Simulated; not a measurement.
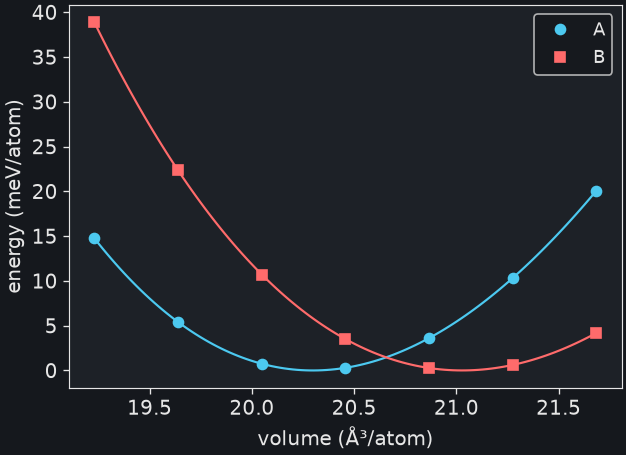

The figure compares two calculations of the energy against volume, each curve from its own zero. The first is for P, space group Cmce (No. 64).

The cell holds 4 atoms.

Calculation: all-electron LAPW DFT, no spin polarisation; energies at scaled volumes of the given cell, shape and fractions fixed, counted from the fit's minimum, third-order Birch-Murnaghan fit. Level: PBE.

k mesh 8×8×6; occupations Fermi–Dirac; smearing width 0.05 eV; potentials all electron LAPW, scalar relativistic; program settings basis error eV/atom 0.001.

In the second, the level changes from PBE, no spin polarisation to PBEsol, collinear spin. The second calculation uses smearing width 0.1 eV and occupations Gaussian.

Question: Which of A and B is the second calculation, and what did the change do?

Answer: A. The equilibrium volume falls from 21.03 to 20.30 Å³/atom (−3.5 %) and the bulk modulus rises from 69.1 to 76.4 GPa (+11 %).

For PBE, no spin polarisation, limits of the calculation: the atomic fractions, and in a volume scan the shape, are frozen while scaling, which makes layered, chain and framework solids too stiff.

For PBEsol, collinear spin, limits of the calculation: the program warns: seeded moment not kept; the atomic fractions, and in a volume scan the shape, are frozen while scaling, which makes layered, chain and framework solids too stiff.

V0 and the bulk modulus come from third-order Birch–Murnaghan fits.

Wall-clock times with 4 atoms in the input: PBE equation of state, 98 s on 2 threads of Intel Xeon Platinum 8375C (Ice Lake); PBEsol equation of state, 14 min on 2 threads of Arm Neoverse V2. Each time covers all that its run computed. The hosts were shared with other jobs. The program was a development build.
